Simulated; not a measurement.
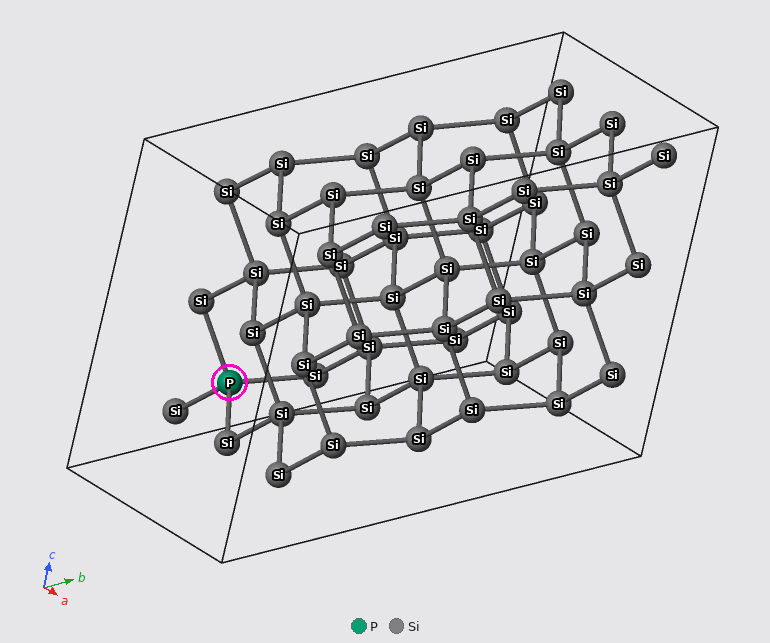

Ball-and-stick model, viewed slightly off an axis. One simulation cell is outlined, and atoms on its boundary appear in each equivalent place.

The cell is given by a = 11.51 Å, b = 11.51 Å, c = 11.51 Å, α = 60.00°, β = 60.00°, γ = 60.00°.

The composition is Si₅₃P.

Lattice type?

Answer. Face-centred cubic.

What is the environment of the ringed atom?

Answer. It is the only phosphorus atom in the cell, bonded to four Si in a tetrahedral arrangement at about 2.4 Å.

Does the bonding give isolated units, chains, sheets or a framework?

Answer. The bonds build a three-dimensional framework.

Starting structure: a structure as deposited in the Crystallography Open Database, repeated into a supercell with a point defect put in. The atoms were relaxed in a fixed cell with the program, DFT, PBE, plane-wave PAW, scalar-relativistic.

The run behind this (54 atoms in its input) took 1.9 min (wall time) on one thread of Arm Neoverse V2, with a peak memory of 1.7 GiB. The host was shared, and the program was a development build.
